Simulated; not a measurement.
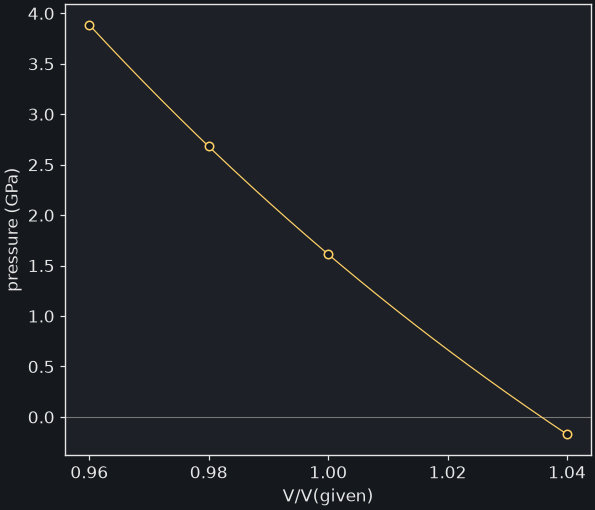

The plot gives the computed pressure against V/V(given).

Method: periodic Kohn-Sham DFT of a crystal at fixed atoms, scaled to the stated factor times the given cell; pressure positive in compression, energy less spherical unpolarised free atoms. Level: PBE.

For which of these solids was it computed?
A. KI, F-43m (No. 216), 63.7 Å³/atom
B. As, Pm-3m (No. 221), 20.3 Å³/atom
C. AgCl, Fm-3m (No. 225), 21.3 Å³/atom

C, AgCl: pressure from −0.172 GPa to 3.885 GPa. The others give: KI, pressure from −0.308 GPa to 0.420 GPa; As, pressure from −4.074 GPa to 5.786 GPa.

For KI, limits of the calculation: no spin-orbit coupling on heavy atoms.

Cost: 14 timed runs behind this took 2.4 to 32 s of wall time each (median 4.8 s), on one thread of Arm Neoverse V1 or Arm Neoverse V2. The hosts were shared, and the program was a development build.
